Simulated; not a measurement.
Start from this file.

```
CELL_PARAMETERS angstrom
3.35147 0.00000 0.00000
0.00000 3.35147 0.00000
0.00000 0.00000 4.41477
ATOMIC_POSITIONS crystal
Ti 0.00000 0.00000 0.00000
H 0.00000 0.50000 0.25000
H 0.50000 0.00000 0.25000
Ti 0.50000 0.50000 0.50000
H 0.50000 0.00000 0.75000
H 0.00000 0.50000 0.75000
```

Give a crystallographic description of this input.

The formula is TiH₂. The atoms follow space group I4/mmm (No. 139); the Bravais lattice is body-centred tetragonal. It has 6 atoms to the cell (2 Ti, 4 H). Each Ti is bonded to eight H in a cubic arrangement at 2.01 Å. The neighbours of H are four Ti in a tetrahedral arrangement at 2.01 Å. Some metal-metal contacts may not be counted. The bonds build a three-dimensional framework.

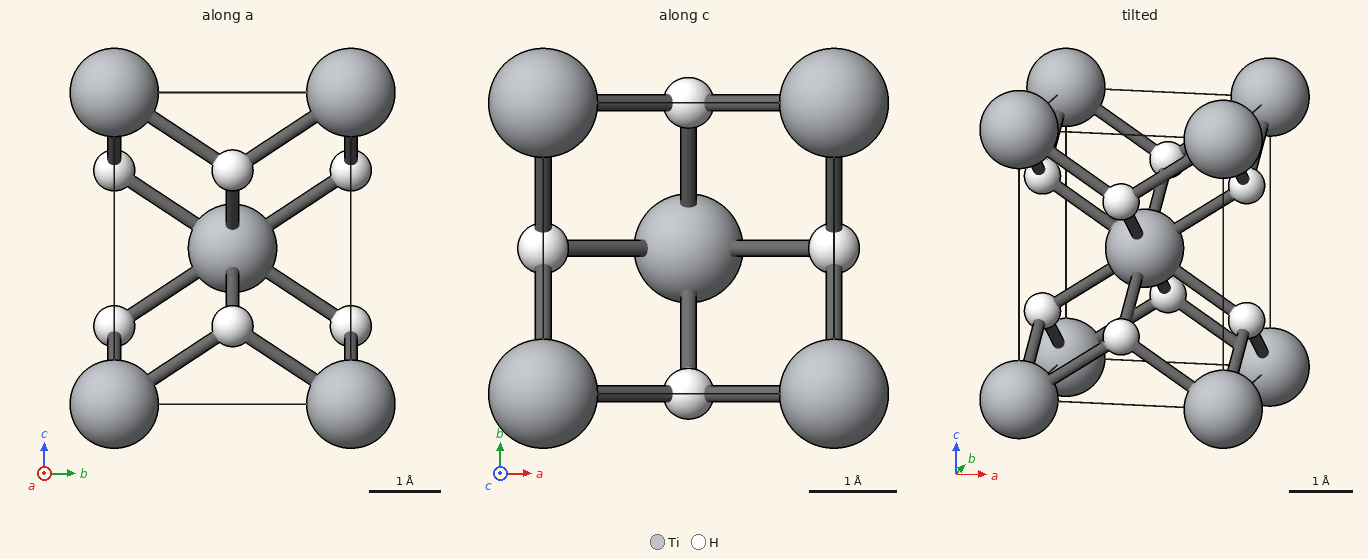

Structure drawing (ball-and-stick), viewed along the a axis, along the c axis and slightly off an axis. The frame is the conventional unit cell; atoms at its boundary are shown with their periodic copies.

The initial geometry was a structure as deposited in the Crystallography Open Database. The cell was then strained or its atoms displaced on purpose. It was run through an electronic-structure code as a DFT input.

At this level of theory the cell isn't at rest (stretched, at -17 GPa), so its distances can differ from those at equilibrium, the more so the softer the solid.

The r2SCAN single point behind this (3 atoms in its input) took 25 s (wall time) on one thread (processor not recorded). The program was a development build.
